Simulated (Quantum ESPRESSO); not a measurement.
## Energy of AlNi$_{3}$ along an even scaling of the cell

System: AlNi$_{3}$ (Fm-3m, 4 atoms in the cell).
Method: Kohn-Sham DFT of a periodic cell, LDA, GBRV 1.5 LDA, spin-polarised (Quantum ESPRESSO 7.5).

The 7 runs differ only in the geometry, by an even scaling of the cell at fixed fractional positions. The structure derives from a Materials Project entry.

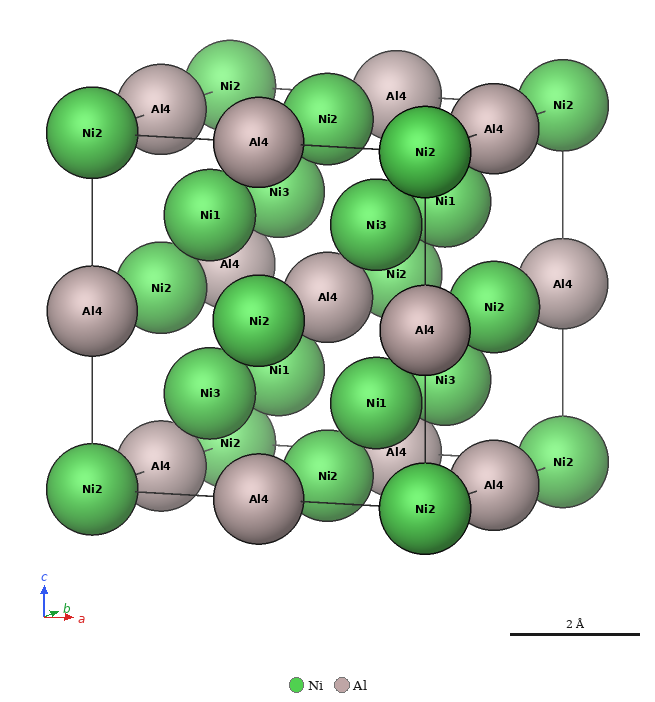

Figure 1. The structure of run 4 (spheres-only view of the cell 4 times as large as that of the calculation, set on its symmetry axes, seen slightly off an axis; atoms are numbered from 1 in the order of the input). An atom can appear more than once, as a periodic image.

**Input of run 4**
```
&CONTROL
  calculation = 'scf'
  prefix = 'pwscf'
  outdir = './tmp'
  pseudo_dir = './pseudo'
  tprnfor = .true.
  tstress = .true.
  disk_io = 'nowf'
/
&SYSTEM
  ibrav = 0
  nat = 4
  ntyp = 2
  ecutwfc = 45
  ecutrho = 360
  nbnd = 42
  occupations = 'smearing'
  smearing = 'fd'
  degauss = 0.00367493
  nspin = 2
  starting_magnetization(1) = 0.0556
  starting_magnetization(2) = 0
/
&ELECTRONS
  conv_thr = 8d-10
  electron_maxstep = 120
  mixing_beta = 0.3
/
ATOMIC_SPECIES
Ni    58.6934 ni_lda_v1.4.uspp.F.UPF
Al    26.9815 al_lda_v1.uspp.F.UPF
CELL_PARAMETERS angstrom
   0.0000000000    2.8018887551    2.8018887551
   2.8018887551    0.0000000000    2.8018887551
   2.8018887551    2.8018887551    0.0000000000
ATOMIC_POSITIONS crystal
Ni     0.7500000000    0.7500000000    0.7500000000
Ni     0.0000000000    0.0000000000    0.0000000000
Ni     0.2500000000    0.2500000000    0.2500000000
Al     0.5000000000    0.5000000000    0.5000000000
K_POINTS automatic
8 8 8 0 0 0
```

Command:
```bash
OMP_NUM_THREADS=1 mpirun -n 2 pw.x -nk 2 -in pw.in > pw.out
```

Lattice vectors (Å) and fractional positions of run 4:
```
   0.000000    2.801889    2.801889
   2.801889    0.000000    2.801889
   2.801889    2.801889    0.000000
Ni  0.750000  0.750000  0.750000
Ni  0.000000  0.000000  0.000000
Ni  0.250000  0.250000  0.250000
Al  0.500000  0.500000  0.500000
```

Run 3 differs from it as follows:
```diff
-   0.0000000000    2.8018887551    2.8018887551
-   2.8018887551    0.0000000000    2.8018887551
-   2.8018887551    2.8018887551    0.0000000000
+   0.0000000000    2.7830835660    2.7830835660
+   2.7830835660    0.0000000000    2.7830835660
+   2.7830835660    2.7830835660    0.0000000000
```

**Results, with one run withheld**

```csv
run,volume per atom (Å³),"free energy per atom, from the lowest run given (meV)",pressure (GPa)
1,10.338,5.19,6.03
2,10.558,0.00,1.10
3,10.778,?,?
4,10.998,8.19,−7.27
5,11.218,20.30,−10.75
6,11.438,36.92,−13.86
7,11.658,57.56,−16.64
```

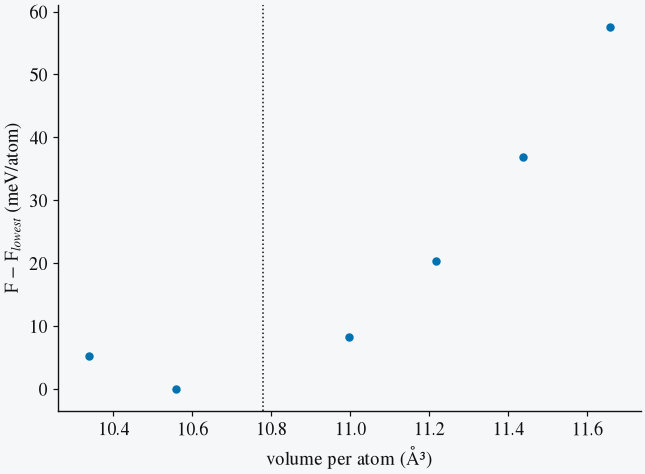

Figure 2. Free energy per atom of the runs given; the dotted line marks run 3.

What should run 3 give?

A cubic polynomial in V^(−2/3) (the Birch–Murnaghan form), fitted to the 6 runs given, misses them by at most 0.02 meV per atom. With x = V^(−2/3) − 0.20196 Å⁻², it reads F = 9.1052 − 3753.5 x + 3.7206e+05 x² + 6.1686e+05 x³ (meV per atom). At run 3 it gives 1.23 meV per atom, and the run itself gives 1.24. The slope of the fit gives a pressure −dF/dV of −3.08 GPa there, and the run prints −3.33 GPa. The two needn't agree exactly: the fit is approximate, and the printed stress is taken on a finite basis. The fit has its minimum at 10.622 Å³ per atom, where V d²F/dV² gives 219 GPa: the bulk modulus at this level, since symmetry fixes the shape and the positions.

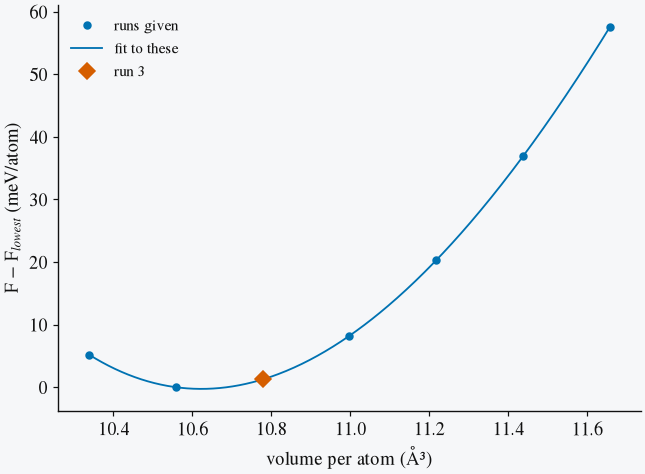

Figure 3. The fit and the withheld run.

**Some lines of the output (run 3)**
```
[...]
     total energy              =   -1036.36117940 Ry
     total energy              =   -1036.36147215 Ry
     total energy              =   -1036.36139925 Ry
     total energy              =   -1036.36146484 Ry
     total energy              =   -1036.36143830 Ry
     total energy              =   -1036.36145501 Ry
     total energy              =   -1036.36145398 Ry
     total energy              =   -1036.36145500 Ry
     total energy              =   -1036.36145502 Ry
     the Fermi energy is    16.2279 ev
!    total energy              =   -1036.36145502 Ry
     The total energy is F=E-TS. E is the sum of the following terms:
     Computing stress (Cartesian axis) and pressure
          total   stress  (Ry/bohr**3)                   (kbar)     P=      -33.26
```

Run times: 7 timed runs behind this (LDA single point; inputs of 4 atoms) needed 59 s to 1.7 min of wall time each (median 60 s), on 2 MPI ranks of Arm Neoverse V1. The hosts were shared with other jobs, which can slow a run.
